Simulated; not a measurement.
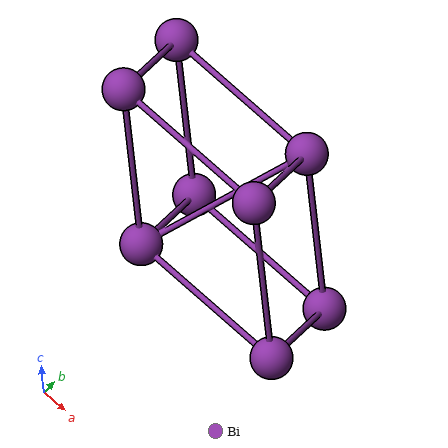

System: Bi, space group Im-3m (No. 229). The picture shows the cell.

Structure:
```yaml
crystal:
  lattice:
    - [-1.95861, 1.95861, 1.95861]
    - [1.95861, -1.95861, 1.95861]
    - [1.95861, 1.95861, -1.95861]
  atoms:
    - { symbol: Bi, position: [0.00000, 0.00000, 0.00000] }
```

How it was computed, with an electronic-structure code: elastic stress-strain coefficients at zero temperature from small strains of the given cell, Voigt order xx yy zz yz xz xy, Cartesian axes of the cell vectors; plane waves with PAW datasets, Γ-centred k mesh. Level: PBEsol, no spin polarisation.

- wave cutoff: 420 eV
- k mesh: 16×16×16
- occupations: Fermi–Dirac
- smearing width: 0.15 eV
- ions: relaxed
- strain amplitude: 0.005

Predict the sound velocities against the direction of travel in the xy, xz and yz planes, from the elastic constants and the density.

Along x the longitudinal wave runs at 2.48 km/s and the transverse ones at 1.35 and 1.35 km/s, the same along y and z; along x + y they run at 2.68, 1.35 and 0.88 km/s (density 11.5 g/cm³). Over all directions E runs from 26 to 56 GPa, a ratio of 2.2. E is 26 GPa along x, y and z alike, and 56 GPa along the body diagonal x + y + z. The Hill averages are K = 59 GPa and G = 15 GPa, Poisson's ratio 0.38; K/G = 3.97, above Pugh's empirical 1.75, a sign of ductile behaviour in a metal.

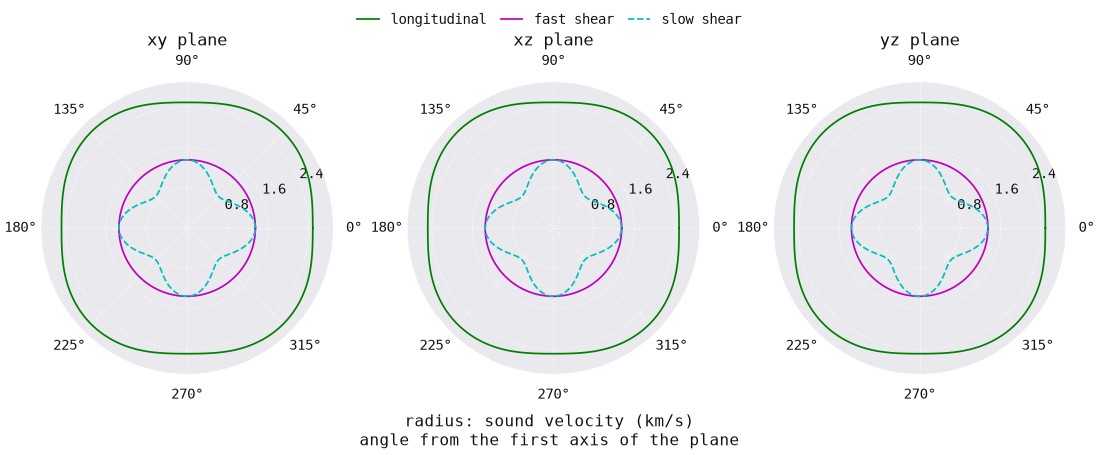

Caveats: metal sensitive to the k mesh.

Time and hardware: the PBEsol elastic-constant run behind this needed 74 s of wall time on one thread of Arm Neoverse V1, with a peak memory of 0.5 GiB. Launch command: `dft run input.yaml --threads 1 --pin off --max-ram 4096MiB --backend cpu --events-out ev --progress --plain --runs-dir out`. The host was shared, so the time is rough. The program was a development build.
